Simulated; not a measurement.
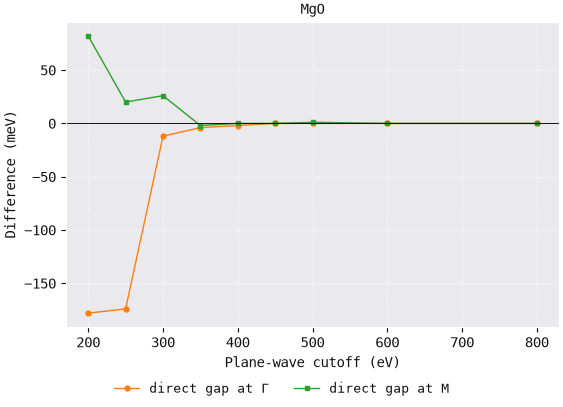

Gaps of wurtzite MgO, space group P6_3mc (No. 186), 4 atoms in the cell (a = 3.308 Å, c = 4.983 Å (hexagonal axes)) as the plane-wave cutoff is raised, all else fixed. The plot shows differences from the last run. Method: PBE, built-in PAW, no spin polarisation, no spin-orbit coupling, 8×8×5 k mesh, cold smearing of 0.1 eV.

Which plane-wave cutoff is enough for 10 meV?

Answer. The direct gap at Γ starts −178 meV from the last run and stays within 10 meV of it from 350 eV on. The direct gap at M starts +82 meV from the last run and stays within 10 meV of it from 350 eV on. The approach isn't monotonic.

| plane-wave cutoff | direct gap at Γ (eV) | direct gap at M (eV) |
| --- | --- | --- |
| 200 eV | 3.305 | 8.369 |
| 250 eV | 3.309 | 8.307 |
| 300 eV | 3.471 | 8.313 |
| 350 eV | 3.479 | 8.285 |
| 400 eV | 3.481 | 8.287 |
| 450 eV | 3.483 | 8.287 |
| 500 eV | 3.483 | 8.288 |
| 600 eV | 3.483 | 8.287 |
| 800 eV | 3.483 | 8.287 |

LDA, GGA and most meta-GGA functionals understate gaps. The usual form of MgO is rocksalt.

Run times: 9 timed runs behind this needed 1.3 to 4.7 s of wall time each (median 2.3 s), on 2 threads of Intel Xeon at 2.5 GHz (Skylake/Cascade Lake). Launch command: `dft run input.yaml --threads 2 --pin off --max-ram 5632MiB --backend cpu --events-out ev --progress --plain --runs-dir out`. The hosts were shared with other jobs. The program was a development build.
